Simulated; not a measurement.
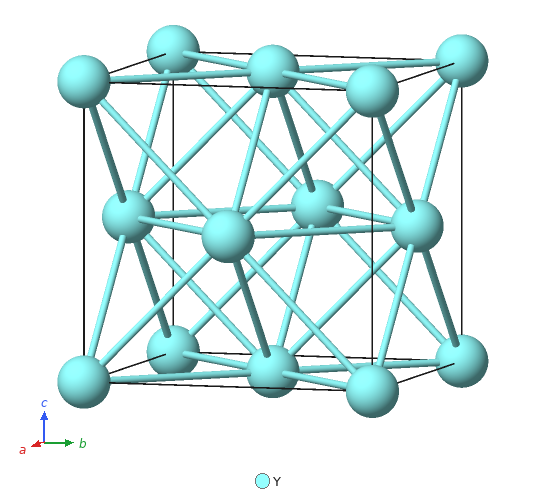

View slightly off an axis, drawn as a ball-and-stick model. Thin lines show the conventional unit cell, with boundary atoms drawn in all their periodic places.

Cell parameters: a = 5.27 Å, b = 5.27 Å, c = 5.27 Å, α = 90.00°, β = 90.00°, γ = 90.00°.

Q: What is the cell content?

A: 4 (yttrium), counting shared atoms by their share.

Q: Which of the 230 space groups is it?

A: Fm-3m (No. 225), with Y on 4a.

Q: Which known structure type is this?

A: Face-centred cubic (Cu type).

Q: What extended units do the bonds make?

A: The bonds build a three-dimensional framework.

Its origin is a structure based on an entry of the Crystallography Open Database. The cell was then strained or its atoms displaced on purpose. The program was used for an electronic-structure calculation on it.

Cost: the r2SCAN single point behind this took 4.2 s (wall time) on one thread of AMD EPYC 7R13 (Zen 3), with a peak memory of 0.48 GiB. The host was shared with other jobs. The program was a development build.
